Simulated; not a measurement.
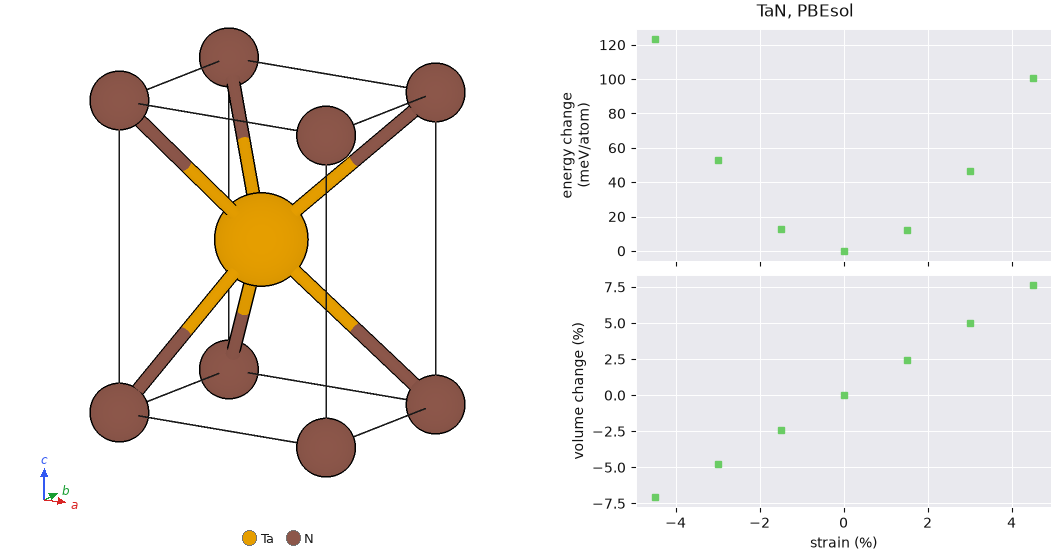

Energy change and volume change against strain for TaN, space group P-6m2 (No. 187). The cell is drawn beside the plot.

The energy rises on both sides of the starting structure, which is therefore the lowest of these points. The energy change is 123 meV/atom at strain −4.5 % and 101 meV/atom at 4.5 %; the lowest computed point is at strain 0.0 % (0 meV/atom). The volume change rises from −7.04 % at strain −4.5 % to 7.62 % at 4.5 %. The solid is metallic at every point.

How it was computed, with an electronic-structure code: energy, stress and cell of a relaxed crystal along a series of strains, atoms and what the cell freedom names relaxed within the symmetry; plane waves with PAW datasets, Γ-centred k mesh; energies extrapolated to zero smearing. Level: PBEsol, no spin polarisation.

```
       setting                      value
   wave cutoff                     420 eV
        k mesh                   24×24×18
   occupations                   Gaussian
smearing width                     0.1 eV
   strain kind    biaxial in the ab plane
  cell freedom  length and tilt of c free
```

Cell as given: a = 2.924 Å, b = 2.924 Å, c = 2.871 Å, α = 90.00°, β = 90.00°, γ = 120.00°; 2 atoms.

Input of one of the runs behind the figure:
```
crystal:
  lattice:
    - [2.9239890447, 0.0, 0.0]
    - [-1.4619945224, 2.5322487931, 0.0]
    - [0.0, 0.0, 2.8707276427]
  atoms:
    - { symbol: Ta, position: [0.3333333333, 0.6666666667, 0.5] }
    - { symbol: "N", position: [0.0, 0.0, 0.0] }
basis:
  ecutwfc: 420
kpoints:
  mp_grid: { grid: [24, 24, 18] }
hamiltonian:
  xc: pbesol
scf:
  occupations: { method: gaussian, width: 0.1 }
output:
  forces: true
  stress: true
  eigenvalues: true
```

Command:
```bash
dft run input.yaml --threads 1 --pin off --max-ram 2560MiB --backend cpu --events-out ev --progress --plain --runs-dir out
```

Wall time of the runs with 2 atoms in the input: PBEsol single point, 8.7 s; PBEsol cell relaxation (6 runs), 80 s to 1.8 min each. They ran on one thread of Intel Xeon Platinum 8488C (Sapphire Rapids). This isn't a like-for-like benchmark. The hosts were shared, so the times are rough. The program was a development build.
